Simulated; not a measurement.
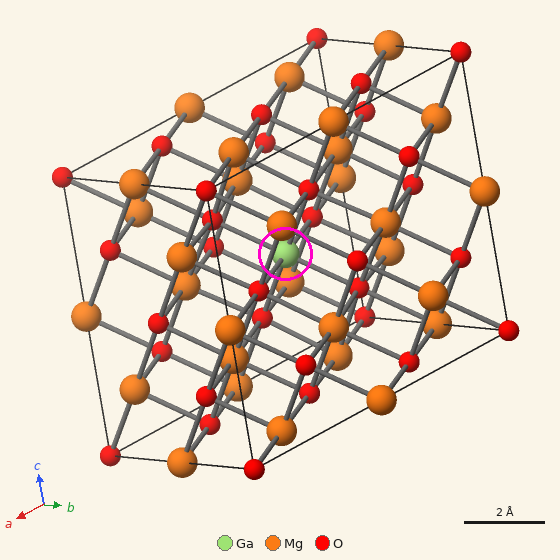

Crystal structure, ball-and-stick style, seen from a general direction. The edges of the supercell are marked. The host is MgO, in a cell of 32 sites, and the cell carries a charge of +1. A ring marks the defect's site.

What kind of defect was put in?

Answer. Gallium on a magnesium site (a substitutional impurity). It is bonded to six O in an octahedral arrangement at about 2.1 Å.

The atoms were relaxed in the host's cell with DFT PBE, scalar-relativistic, plane waves, PAW.

The PBE relaxation behind this (32 atoms in its input) took 12 s (wall time) on 8 threads of Arm Neoverse V1, with a peak memory of 0.81 GiB. The machine was shared, so the time is rough. The program was a development build.
